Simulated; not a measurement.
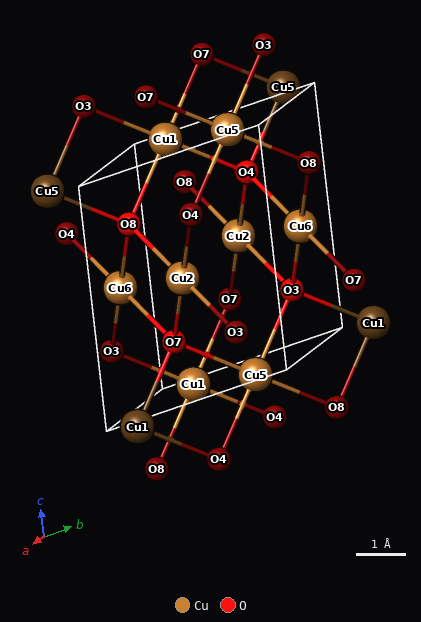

Fig. 1: The input geometry of run 1 (ball-and-stick view of the cell of the calculation, seen slightly off an axis; neighbours outside the cell are drawn fainter; atoms are numbered from 1 in the order of the input). Near neighbours in the crystal (not all of them lie inside the picture): Cu has 4 O at 1.97 Å; O has 4 Cu at 1.97 Å.

## CuO: a changed input and its effect

System: CuO (8 atoms in the cell).
Method of run 1: DFT PBE+U, scalar-relativistic, plane waves, PAW, Ueff = 4 eV on Cu d, spin-polarised.

The structure derives from an entry of the Crystallography Open Database. Text and figures count atoms from 1; the logs count them from 0 in places.

## Input, run 1
```yaml
crystal:
  lattice:
    - [4.174418405, 0.0, 0.3305692971]
    - [0.0, 4.1521210669, 0.0]
    - [1.6747185423, 2.0760605335, 5.3668803988]
  atoms:
    - { symbol: Cu, position: [0.25, 0.25, 0.0], spin: 1.0 }
    - { symbol: Cu, position: [0.0, -0.5, 0.5], spin: 1.0 }
    - { symbol: O, position: [0.375, -0.125035267, 0.25] }
    - { symbol: O, position: [0.125, -0.374964733, 0.75] }
    - { symbol: Cu, position: [0.75, 0.75, 0.0], spin: -1.0 }
    - { symbol: Cu, position: [0.5, 0.0, 0.5], spin: -1.0 }
    - { symbol: O, position: [0.875, 0.374964733, 0.25] }
    - { symbol: O, position: [0.625, 0.125035267, 0.75] }
basis:
  ecutwfc: 420
  ecutrho_ratio: 4
kpoints:
  mp_grid: { grid: [6, 6, 6] }
hamiltonian:
  xc: pbe
  hubbard: { sites: [{ species: Cu, l: d, u_eff: 4.0 }] }
scf:
  occupations: { method: gaussian, width: 0.05 }
  lower_state_search: "off"
output:
  forces: true
  stress: true
  eigenvalues: true
  populations: true
  hubbard: { sites: [{ species: Cu, l: d }] }
magnetization:
  spin_polarized: true
checkpoint:
  read: start.run
  write: ck
  compress: false
  write_wavefunctions: false
  write_every: 100000
```

Launched with:
```bash
dft run input.yaml --threads 8 --pin off --max-ram 22528MiB --backend cpu --events-out ev --progress --plain --runs-dir out
```

Hardware: 8 threads of Arm Neoverse V2, 24 GiB of memory available, shared host.

## Output, shortened to warnings, some set-up lines, iterations and results (run 1)
```
Basis set: ecut = 420 eV, 1717 PW (Γ), exchange–correlation on 60×60×90 points (8 copies of the dense FFT grid, shifted against one another)
Symmetry: 2 space group operations
k-points: 68 of 216 (time reversal used)
Initial density: read from a saved state, or passed on in memory by an earlier SCF of this step, an earlier step, the calling program or the single point that the run made first
[...]
SCF iter   1: F=—  HF=-28761.999290 eV  |F-HF|=—  |Δ(HF+E_count)|=         —  Δρ=1.04e-4 (↑1.04e-4 ↓1.04e-4)  dr2=8.81e-6  dr2_m=6.45e-6  M=0.000 μB ∫|m|=2.914 μB  β_m=0.30  …
SCF iter   2: F=—  HF=-28761.999288 eV  |F-HF|=—  |Δ(HF+E_count)|=   2.68e-6  Δρ=6.23e-5 (↑6.23e-5 ↓6.23e-5)  dr2=1.08e-6  dr2_m=2.85e-6  M=0.000 μB ∫|m|=2.914 μB  β_m=0.47  …
SCF iter   3: F=—  HF=-28761.999289 eV  |F-HF|=—  |Δ(HF+E_count)|=   1.66e-6  Δρ=5.40e-5 (↑5.40e-5 ↓5.40e-5)  dr2=3.05e-6  dr2_m=1.50e-6  M=-0.000 μB ∫|m|=2.913 μB  β_m=0.49  …
SCF iter   4: F=-28761.999289 eV  HF=-28761.999289 eV  |F-HF|=2.46e-9  |Δ(HF+E_count)|=   4.94e-8  Δρ=8.12e-6 (↑8.12e-6 ↓8.11e-6)  dr2=4.41e-8  dr2_m=3.22e-8  M=0.000 μB …
SCF iter   5: F=-28761.999289 eV  HF=-28761.999289 eV  |F-HF|=3.31e-9  |Δ(HF+E_count)|=   3.58e-9  Δρ=3.35e-6 (↑3.34e-6 ↓3.35e-6)  dr2=1.09e-8  dr2_m=2.69e-9  M=-0.000 μB …
SCF 1 converged in 5 iterations: F = -28761.999289 eV  dr2 = 1.09e-8
SCF converged after 5 iterations
Magnetization: -0.0000 μB (50.0000 up, 50.0000 down)
Absolute magnetization: 2.8947 μB (∫|ρ↑−ρ↓|, with the PAW one-centre terms)
Spin contamination: 1.5948 ħ² per cell (⟨S²⟩ above its minimum at these occupations)
Per-site moments (μB) at R_I (Å): [(0.5410671048275971, 0.8120193672361311), (0.5410671048275971, 0.812019367236131), (3.965748622554638e-8, 0.8120193672361311), (5.383163738587193e-6, 0.8120193672361312), (-0.5410672040310738, 0.8120193672361312), (-0.5410672040310733, 0.8120193672361312), …
Free energy (F): -28761.999289 eV
Harris-Foulkes:  -28761.999289 eV  (|F-HF|=3.31e-9)
Internal energy: -28761.999289 eV  (E = F + TS)
E sigma→0 (E₀):  -28761.999289 eV
Fermi energy:    10.119432 eV
--- Per-component energies (eV) ---
  E_band       = -1956.916991
  E_kinetic    = 1881.250145
  E_local      = -20467.391908  (includes V_loc(G=0)·N_el)
  E_nonlocal   = 1751.858158
  E_hartree    = 8854.256885
  E_xc         = -645.709499
  E_vxc        = -828.618483  (∫ρ·V_xc dr)
  E_hubbard    = 2.740147  (on-site DFT+U / exact-exchange correction)
  E_vhub       = -69.647913  (the Hubbard potential's part of the band-sum identity)
  E_paw        = -7275.300004  (= ΣΔE_a)
  E_vpaw       = -1932.887751  (= ΣTr[D̂ρ^β])
  E_aug_tail   = 0.011157  (compensation charges beyond the density's cutoff)
  E_ewald      = -12863.714368
  E_smearing   = -0.000000  (= −TS)
  E_closure    = -0.000000  (closes the sum)
  Σ components = -28761.999289   (vs F -28761.999289, Δ=0.00e0)
--- Forces (eV/Å), atoms counted from 1 ---
  atom   1  Cu     0.00001174     0.00009639    -0.00082518
  atom   2  Cu    -0.00001174     0.00009639     0.00082518
  atom   3  O      0.00000031     0.00001030     0.00000001
  atom   4  O     -0.00000000    -0.00020272     0.00000000
  atom   5  Cu     0.00001181     0.00009632    -0.00082517
  atom   6  Cu    -0.00001181     0.00009632     0.00082517
  atom   7  O     -0.00000031     0.00001030    -0.00000001
  atom   8  O     -0.00000000    -0.00020333     0.00000000
  max |Σ_I F_I| component: 1.43e-8 eV/Å
--- Stress (GPa, compression-positive) ---
        0.050848       0.000000       0.069011
        0.000000       0.128571      -0.000000
        0.069011      -0.000000      -0.806559
  P = ⅓ Tr σ = -0.2090 GPa (-2.090 kbar)
Occupation matrices written to [file]
--- Löwdin populations: 8 sites ---
  site symbol       q [e]    m [muB]
     0     Cu     17.9793     0.4845
     1     Cu     17.9793     0.4845
     2      O      6.9103     0.0000
     3      O      6.9106     0.0000
     4     Cu     17.9793    -0.4845
     5     Cu     17.9793    -0.4845
[...]
```

The input of run 2 differs as follows (lines with − go, lines with + come):
```diff
-    - { symbol: Cu, position: [0.75, 0.75, 0.0], spin: -1.0 }
-    - { symbol: Cu, position: [0.5, 0.0, 0.5], spin: -1.0 }
+    - { symbol: Cu, position: [0.75, 0.75, 0.0], spin: 1.0 }
+    - { symbol: Cu, position: [0.5, 0.0, 0.5], spin: 1.0 }
```

Predict how the results change.

With the same functional and potentials, run 2 lies 27.1 meV per atom higher. The gap of 0.40 eV on the mesh closes. The net moment of the cell goes from 0.00 to 3.73 μB. The pressure goes from −0.21 to −0.02 GPa. On the same kind of shared host run 2 took about 0.67 times as long.

## Output, shortened to warnings, some set-up lines, iterations and results (run 2)
```
Basis set: ecut = 420 eV, 1717 PW (Γ), exchange–correlation on 60×60×90 points (8 copies of the dense FFT grid, shifted against one another)
Symmetry: 8 space group operations
k-points: 68 of 216
Initial density: read from a saved state, or passed on in memory by an earlier SCF of this step, an earlier step, the calling program or the single point that the run made first
[...]
SCF iter   1: F=—  HF=-28761.781630 eV  |F-HF|=—  |Δ(HF+E_count)|=         —  Δρ=2.24e-3 (↑1.86e-3 ↓2.24e-3)  dr2=2.26e-3  dr2_m=2.77e-3  M=3.691 μB ∫|m|=3.837 μB  β_m=0.30  …
SCF iter   2: F=—  HF=-28761.781947 eV  |F-HF|=—  |Δ(HF+E_count)|=   3.17e-4  Δρ=1.43e-3 (↑1.43e-3 ↓1.42e-3)  dr2=5.11e-4  dr2_m=1.49e-3  M=3.695 μB ∫|m|=3.842 μB  β_m=0.58  …
SCF iter   3: F=—  HF=-28761.782993 eV  |F-HF|=—  |Δ(HF+E_count)|=   1.05e-3  Δρ=1.71e-3 (↑6.68e-4 ↓1.71e-3)  dr2=2.13e-3  dr2_m=7.04e-4  M=3.720 μB ∫|m|=3.872 μB  β_m=0.53  …
SCF iter   4: F=—  HF=-28761.782800 eV  |F-HF|=—  |Δ(HF+E_count)|=   1.93e-4  Δρ=1.64e-4 (↑1.05e-4 ↓1.64e-4)  dr2=3.67e-5  dr2_m=5.86e-6  M=3.729 μB ∫|m|=3.883 μB  β_m=0.64  …
SCF iter   5: F=—  HF=-28761.782794 eV  |F-HF|=—  |Δ(HF+E_count)|=   6.65e-6  Δρ=6.19e-5 (↑6.19e-5 ↓4.87e-5)  dr2=7.00e-6  dr2_m=5.34e-7  M=3.731 μB ∫|m|=3.886 μB  β_m=0.78  …
SCF iter   6: F=—  HF=-28761.782798 eV  |F-HF|=—  |Δ(HF+E_count)|=   4.33e-6  Δρ=7.69e-5 (↑2.73e-5 ↓7.69e-5)  dr2=5.09e-6  dr2_m=6.70e-7  M=3.729 μB ∫|m|=3.884 μB  β_m=0.89  …
SCF iter   7: F=—  HF=-28761.782798 eV  |F-HF|=—  |Δ(HF+E_count)|=   3.55e-8  Δρ=1.03e-5 (↑1.03e-5 ↓8.03e-6)  dr2=1.78e-7  dr2_m=4.40e-8  M=3.728 μB ∫|m|=3.883 μB  β_m=0.95  …
SCF iter   8: F=-28761.782798 eV  HF=-28761.782798 eV  |F-HF|=6.55e-9  |Δ(HF+E_count)|=   2.65e-8  Δρ=2.48e-6 (↑2.14e-6 ↓2.48e-6)  dr2=2.40e-8  dr2_m=4.63e-10  M=3.729 μB …
SCF 1 converged in 8 iterations: F = -28761.782798 eV  dr2 = 2.40e-8
SCF converged after 8 iterations
Magnetization: 3.7285 μB (51.8643 up, 48.1357 down)
Absolute magnetization: 3.8420 μB (∫|ρ↑−ρ↓|, with the PAW one-centre terms)
Spin contamination: 0.0143 ħ² per cell (⟨S²⟩ above its minimum at these occupations)
Per-site moments (μB) at R_I (Å): [(0.579374224390969, 0.8120193672361311), (0.5793742243909689, 0.812019367236131), (0.3282414490019544, 0.8120193672361311), (0.32824144900195457, 0.8120193672361312), (0.5793742243909691, 0.8120193672361312), (0.5793742243909688, 0.8120193672361312), …
Free energy (F): -28761.782798 eV
Harris-Foulkes:  -28761.782798 eV  (|F-HF|=6.55e-9)
Internal energy: -28761.780447 eV  (E = F + TS)
E sigma→0 (E₀):  -28761.781623 eV
Entropy (-TS):   -0.002351 eV (-0.294 meV/atom)
Fermi energy:    10.024362 eV
--- Per-component energies (eV) ---
  E_band       = -1958.854831
  E_kinetic    = 1881.254219
  E_local      = -20463.919416  (includes V_loc(G=0)·N_el)
  E_nonlocal   = 1751.006288
  E_hartree    = 8851.058428
  E_xc         = -645.608202
  E_vxc        = -828.496557  (∫ρ·V_xc dr)
  E_hubbard    = 2.704042  (on-site DFT+U / exact-exchange correction)
  E_vhub       = -69.657873  (the Hubbard potential's part of the band-sum identity)
  E_paw        = -7274.572640  (= ΣΔE_a)
  E_vpaw       = -1931.166716  (= ΣTr[D̂ρ^β])
  E_aug_tail   = 0.011203  (compensation charges beyond the density's cutoff)
  E_ewald      = -12863.714368
  E_smearing   = -0.002351  (= −TS)
  E_closure    = -0.000000  (closes the sum)
  Σ components = -28761.782798   (vs F -28761.782798, Δ=0.00e0)
--- Forces (eV/Å), atoms counted from 1 ---
  atom   1  Cu     0.00000000     0.00000000     0.00000000
  atom   2  Cu    -0.00000000     0.00000000    -0.00000000
  atom   3  O      0.00000000     0.00009432    -0.00000000
  atom   4  O     -0.00000000    -0.00009432     0.00000000
  atom   5  Cu     0.00000000     0.00000000     0.00000000
  atom   6  Cu    -0.00000000     0.00000000    -0.00000000
  atom   7  O      0.00000000     0.00009432    -0.00000000
  atom   8  O     -0.00000000    -0.00009432     0.00000000
  max |Σ_I F_I| component: 6.94e-18 eV/Å
--- Stress (GPa, compression-positive) ---
       -0.047400       0.000000       0.000458
        0.000000       0.028908      -0.000000
        0.000458      -0.000000      -0.042612
  P = ⅓ Tr σ = -0.0204 GPa (-0.204 kbar)
Occupation matrices written to [file]
--- Löwdin populations: 8 sites ---
  site symbol       q [e]    m [muB]
     0     Cu     17.9725     0.5086
     1     Cu     17.9725     0.5086
     2      O      6.9166     0.4183
     3      O      6.9166     0.4183
     4     Cu     17.9725     0.5086
[...]
```

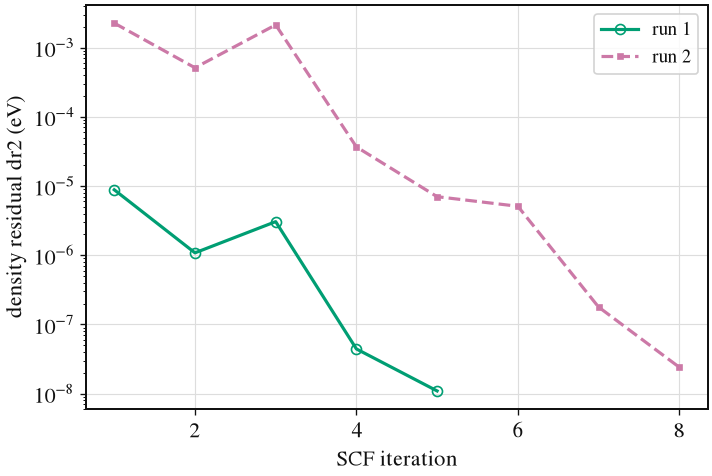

Fig. 2: Convergence of the two runs: density residual dr2 against the SCF iteration. Run 1 takes 5 iterations in all, and run 2 takes 8.

## The two runs side by side

| quantity | run 1 | run 2 |
| --- | --- | --- |
| outcome | converged | converged |
| free energy per atom (eV) | −3595.2499 | −3595.2228 |
| gap on the mesh (eV) | 0.40 | 0.00 |
| net moment of the cell (μB) | 0.00 | 3.73 |
| absolute moment of the cell (μB) | 2.89 | 3.84 |
| pressure (GPa) | −0.21 | −0.02 |
| largest force (eV/Å) | 0.001 | 0.000 |
| irreducible k-points | 68 | 68 |
| plane waves at Γ | 1717 | 1717 |
| wall time (shared host) | 10 s | 7 s |

For run 1: Warnings: no lower state was ruled out.
